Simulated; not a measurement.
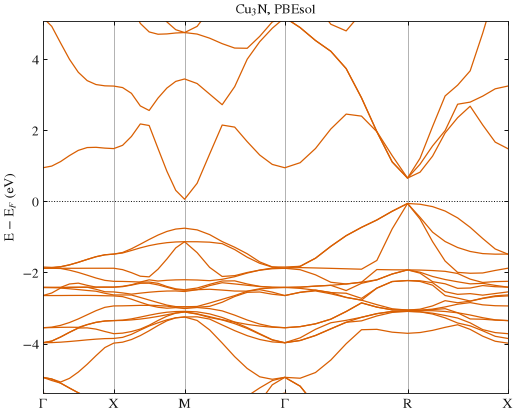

Band structure. Energies are counted from the Fermi level, put mid-gap where there is a gap.

This input was run:

```yaml
crystal:
  lattice:
    - [3.807, 0.0, 0.0]
    - [0.0, 3.807, 0.0]
    - [0.0, 0.0, 3.807]
  atoms:
    - { symbol: Cu, position: [0.0, 0.0, 0.5] }
    - { symbol: Cu, position: [0.0, 0.5, 0.0] }
    - { symbol: Cu, position: [0.5, 0.0, 0.0] }
    - { symbol: "N", position: [0.0, 0.0, 0.0] }
kpoints:
  mp_grid: { grid: [7, 7, 7] }
  band_path:
    path:
      - [0.0, 0.0, 0.0]
      - [0.0, 0.5, 0.0]
      - [0.5, 0.5, 0.0]
      - [0.0, 0.0, 0.0]
      - [0.5, 0.5, 0.5]
      - [0.0, 0.5, 0.0]
    npoints: 8
scf:
  occupations: { method: fermi_dirac, width: 0.05 }
hamiltonian:
  xc: pbesol
  pseudopotentials: { kind: all_electron, lapw: { basis_error: 0.002 } }
output:
  forces: true
  stress: true
  eigenvalues: true
```

System: Cu$_{3}$N, space group Pm-3m, 4 atoms in the cell.

Computed with an electronic-structure code: PBEsol, all-electron LAPW, no spin polarisation, no spin-orbit coupling, 7×7×7 k mesh, Fermi-Dirac smearing of 0.05 eV.

Question: Metal, semiconductor or insulator, and what is the gap?

Answer: The bands leave a gap. The gap along this path is 0.12 eV and indirect, from the valence-band top at R to the conduction-band bottom at M; the smallest direct gap is 0.71 eV, at R. It is not wide against the smearing used.

Question: How much do the top valence band and the lowest conduction band disperse along the path?

Answer: The top valence band spans 1.8 eV and the lowest conduction band 2.6 eV.

Question: What are the direct gaps at M, Γ and X?

Answer: The direct gaps are 0.81 eV at M, 2.79 eV at Γ and 2.97 eV at X.

LDA, GGA and most meta-GGA functionals understate gaps. The cell is at −4 GPa in this functional.

The PBEsol band structure behind this (4 atoms in its input) needed 33 s on 2 threads of Intel Xeon at 2.5 GHz (Skylake/Cascade Lake), with a peak memory of 0.4 GiB. Launch command: `dft run input.yaml --threads 2 --pin off --max-ram 8192MiB --backend cpu --events-out ev --progress --plain --runs-dir out`. The host was shared with other jobs. The program was a development build.
